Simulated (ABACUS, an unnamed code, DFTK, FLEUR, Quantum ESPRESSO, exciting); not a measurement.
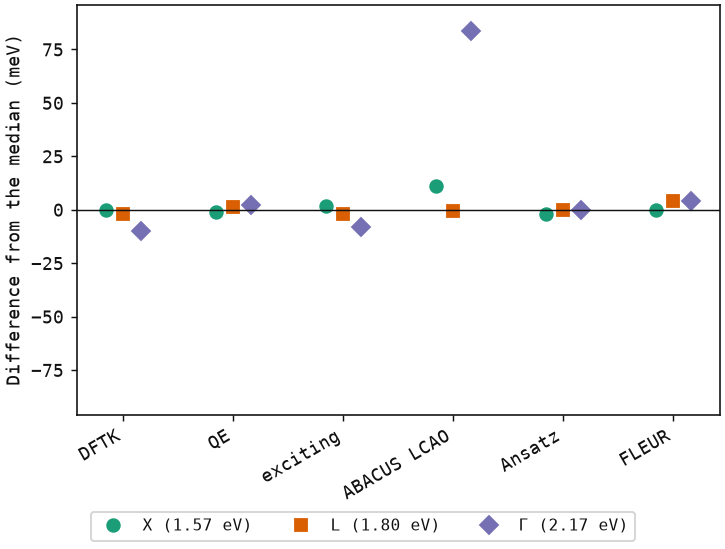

Lowest conduction level at each named k point, counted from the valence-band top at Γ, for zincblende GaP, space group F-43m (No. 216), 2 atoms in the primitive cell, volume scaled by a factor 0.96; cubic a = 5.377 Å. Six programs ran PBE (no spin polarisation, no spin-orbit coupling) on the same cell and 8×8×8 k mesh. The plot shows each result less the median of the plane-wave and all-electron runs, which the legend gives. The cell is at 6 GPa in the unnamed code.

Q: What spread should one expect between these programs?

A: The plane-wave and all-electron programs (unnamed code, exciting, Quantum ESPRESSO, DFTK and FLEUR) agree within 14 meV at these points. ABACUS LCAO departs by up to +83 meV (at Γ).

| program | kind | valence electrons | X (eV) | L (eV) | Γ (eV) |
| --- | --- | --- | --- | --- | --- |
| DFTK | plane waves | 18 | 1.568 | 1.796 | 2.159 |
| Quantum ESPRESSO | plane waves | 18 | 1.567 | 1.799 | 2.171 |
| exciting | all-electron | – | 1.570 | 1.796 | 2.161 |
| ABACUS LCAO | local basis | 18 | 1.579 | 1.797 | 2.252 |
| unnamed code | plane waves | 18 | 1.566 | 1.798 | 2.169 |
| FLEUR | all-electron | – | 1.568 | 1.802 | 2.173 |

Settings. dojo.nc.sr.pbe.v0_4_1.standard.upf (PBE), 1088 eV cutoff, Fermi-Dirac smearing of 0.05 eV (DFTK 0.8.2). SSSP 1.3 efficiency PBE, 952 eV cutoff, Fermi-Dirac smearing of 0.05 eV (Quantum ESPRESSO). all-electron LAPW+lo, shipped species files, valence relativity iora*, Fermi-Dirac smearing of 0.05 eV (exciting). PseudoDojo NC SR 0.4.1 PBE standard, TZDP LCAO (the cutoffs set its grid) basis, Fermi-Dirac smearing of 0.05 eV (ABACUS). Unnamed-code PAW, 420 eV cutoff, Fermi-Dirac smearing of 0.05 eV (unnamed code). all-electron, Fermi-Dirac smearing of 0.05 eV (FLEUR MaX-R8.1 (later development tree)).

Measured GaP has its conduction bottom near X; the order of its valleys hangs on the functional and the volume. LDA, GGA and most meta-GGA functionals understate gaps. ABACUS LCAO: the atomic orbitals were generated for these runs and aren't a published set. ABACUS LCAO: the basis of atomic orbitals isn't converged, which shifts gaps and empty levels.

Wall-clock times with 2 atoms in the input: PBE single point in the unnamed code, 1.3 s on one thread. The hosts were shared, and the unnamed code was a development build. The version of Quantum ESPRESSO was 7.5.
